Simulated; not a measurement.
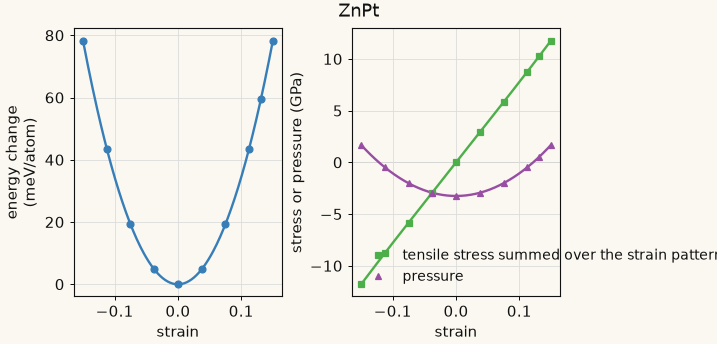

The picture above shows the energy change, tensile stress summed over the strain pattern and pressure against strain for ZnPt, space group P4/mmm (No. 123).

The given structure:
```xyz
2
Lattice="2.8640 0.0000 0.0000 0.0000 2.8640 0.0000 0.0000 0.0000 3.5100" Properties=species:S:1:pos:R:3 pbc="T T T"
Zn    1.4320    1.4320    1.7550
Pt    0.0000    0.0000    0.0000
```

Computed with an electronic-structure code: homogeneous strain of a crystal along one Voigt pattern with engineering shear, fractional coordinates fixed, by plane-wave density functional theory with PAW datasets, free energies less that of the undisturbed cell, pressure positive in compression; scalar-relativistic. Level: r2SCAN, no spin polarisation.

| setting | value |
| --- | --- |
| wave cutoff | 500 eV |
| k mesh | 16×16×14 |
| occupations | Gaussian |
| smearing width | 0.15 eV |
| k shift | (0, 0, 0) (mesh steps) |
| start | as given |
| strain pattern | (0, 0, 0, 0, 1, 0) (xx yy zz yz xz xy with engineering shear) |

The points at strain −0.1125, −0.0375, 0.075 and 0.15 follow from computed ones by symmetry.

The numbers behind the figure:

```json
{"strain": "-0.1500", "energy change (meV/atom)": "78.34", "tensile stress summed over the strain pattern (GPa)": "-11.8", "pressure (GPa)": "1.695"}
{"strain": "-0.1125", "energy change (meV/atom)": "43.65", "tensile stress summed over the strain pattern (GPa)": "-8.8", "pressure (GPa)": "-0.473"}
{"strain": "-0.0750", "energy change (meV/atom)": "19.31", "tensile stress summed over the strain pattern (GPa)": "-5.8", "pressure (GPa)": "-2.009"}
{"strain": "-0.0375", "energy change (meV/atom)": "4.82", "tensile stress summed over the strain pattern (GPa)": "-2.9", "pressure (GPa)": "-2.934"}
{"strain": "0.0000", "energy change (meV/atom)": "0.00", "tensile stress summed over the strain pattern (GPa)": "0.0", "pressure (GPa)": "-3.241"}
{"strain": "0.0375", "energy change (meV/atom)": "4.82", "tensile stress summed over the strain pattern (GPa)": "2.9", "pressure (GPa)": "-2.934"}
{"strain": "0.0750", "energy change (meV/atom)": "19.31", "tensile stress summed over the strain pattern (GPa)": "5.8", "pressure (GPa)": "-2.009"}
{"strain": "0.1125", "energy change (meV/atom)": "43.65", "tensile stress summed over the strain pattern (GPa)": "8.8", "pressure (GPa)": "-0.473"}
{"strain": "0.1312", "energy change (meV/atom)": "59.62", "tensile stress summed over the strain pattern (GPa)": "10.3", "pressure (GPa)": "0.527"}
{"strain": "0.1500", "energy change (meV/atom)": "78.34", "tensile stress summed over the strain pattern (GPa)": "11.8", "pressure (GPa)": "1.695"}
```

Caveats: reference crystal is not relaxed.

Run times: 6 of the runs behind this (r2SCAN single point; inputs of 2 atoms) needed 36 to 78 s of wall time each (median 76 s), on one thread of Arm Neoverse V1. Launch command: `dft run input.yaml --threads 1 --pin off --max-ram 2560MiB --backend cpu --events-out ev --progress --plain --runs-dir out`. The hosts were shared with other jobs. The program was a development build.
